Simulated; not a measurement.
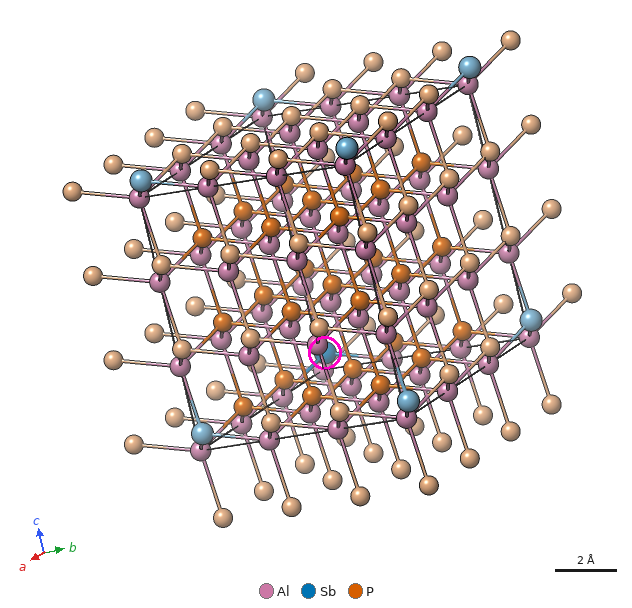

View slightly off an axis, drawn as a ball-and-stick model. Atoms at the boundary of the simulation cell (the box) are drawn once for each face, edge or corner they touch. Bonds that leave the box are completed with the atoms at their other ends, in fainter colours.

The box has a = 11.56 Å, b = 11.56 Å, c = 11.56 Å, α = 60.00°, β = 60.00°, γ = 60.00°.

Sticks join Al–P up to 2.96 Å, Al–Sb up to 2.97 Å (cut-off distances).

The composition is Al$_{27}$SbP$_{26}$.

**What lattice type does the structure have?**

Face-centred cubic.

**Describe the environment of the P atoms.**

Each P has four Al in a tetrahedral arrangement at about 2.4 Å.

**Does the bonding give isolated units, chains, sheets or a framework?**

The bonds build a three-dimensional framework.

**What coordination do the elements have?**

Numbers of bonded neighbours, as drawn: Al 4.

Its origin is a structure as deposited in the Crystallography Open Database, repeated into a supercell with a point defect put in. Earlier steps of the study may have refined or changed the cell and positions. It went into a calculation with the program.

At this level of theory the cell isn't at rest (compressed, at 4 GPa and force components up to 1.7 eV/Å), so its distances can differ from those at equilibrium, the more so the softer the solid.

The run behind this (54 atoms in its input) took 20 s on one thread of AMD EPYC 9R45 (Zen 5), with a peak memory of 1.7 GiB. Launch command: `dft run input.yaml --threads 1 --pin off --max-ram 3072MiB --backend cpu --events-out ev --progress --plain --runs-dir out`. The host was shared, and the program was a development build.
